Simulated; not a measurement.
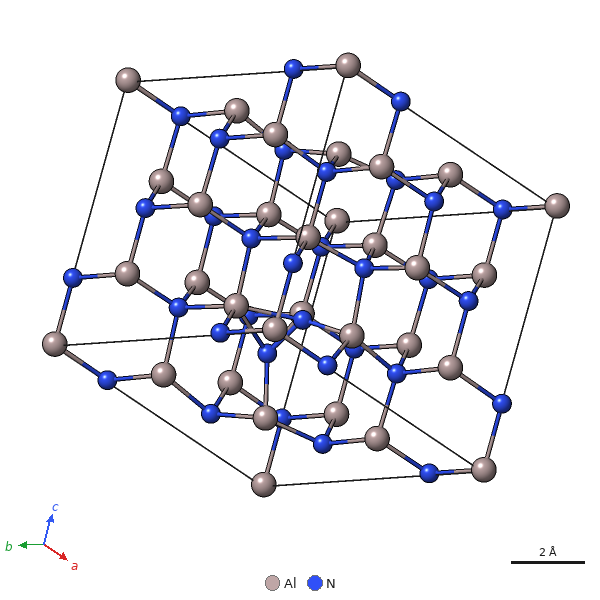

The image is a ball-and-stick drawing of a crystal, viewed from a general direction. The edges of the supercell are marked. The host is AlN, in a cell of 32 sites, and the cell carries a charge of -2.

> What defect is present?

An interstitial nitrogen atom. It is bonded to three Al and one N (about 1.8 to 1.9 Å to Al, 1.5 Å to N).

The numbers come from DFT PBE, scalar-relativistic, plane waves, PAW, using plane waves up to 420 eV, a 2×2×2 sampling of the Brillouin zone, Gaussian smearing of 0.01 eV, collinear spins.

> Does the defective cell carry a moment?

Yes, a net moment of 0.5 μB per cell in this solution, though bands are partly filled on the k-mesh, so it needn't be a moment of the defect.

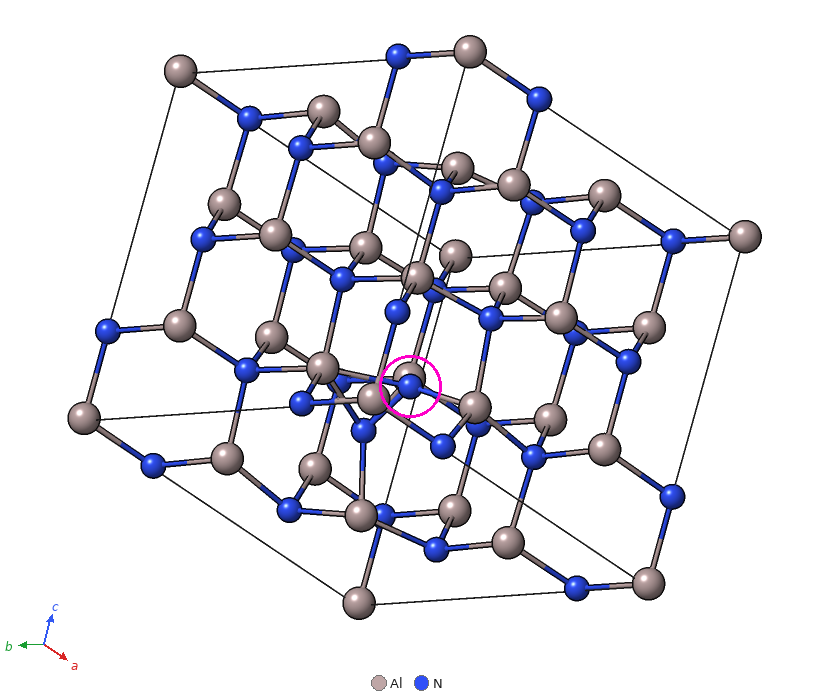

The same cell with a ring at the defect's site.

The atoms were relaxed in the host's cell with DFT PBE, scalar-relativistic, plane waves, PAW.

Run time: the PBE relaxation behind this (33 atoms in its input) needed 86 s (wall time) on 4 threads of Intel Xeon Platinum 8259CL (Skylake/Cascade Lake), with a peak memory of 1.1 GiB. The machine was shared with other jobs. The program was a development build.
